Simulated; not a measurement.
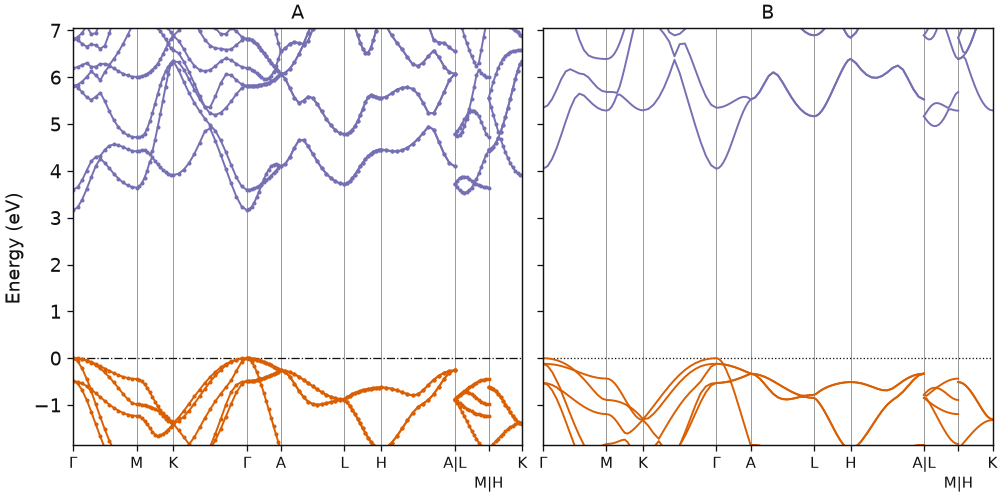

Band structures of two compounds with space group P6_3mc and 4 atoms in the cell that differ in one element, each in its own cell. Zero is the valence-band top, or the Fermi level for a metal. Level of theory: DFT r2SCAN, scalar-relativistic, plane waves, PAW, no spin polarisation.

Which panel is which compound? They are MgS and MgTe.

A is MgTe; B is MgS. Gaps along the path: MgS 4.05 eV (direct), at 23.1 Å³ per atom; MgTe 3.16 eV (direct), at 33.8 Å³ per atom. Going from S to the heavier Te narrows the gap by 0.89 eV.

Spin-orbit coupling is left out, which matters for Te.

Timing: of two timed runs behind this (r2SCAN single point), the shorter took 63 s of wall time and the longer 2.4 min, on one thread of Arm Neoverse V1 or Arm Neoverse V2. Shared hosts; development build.
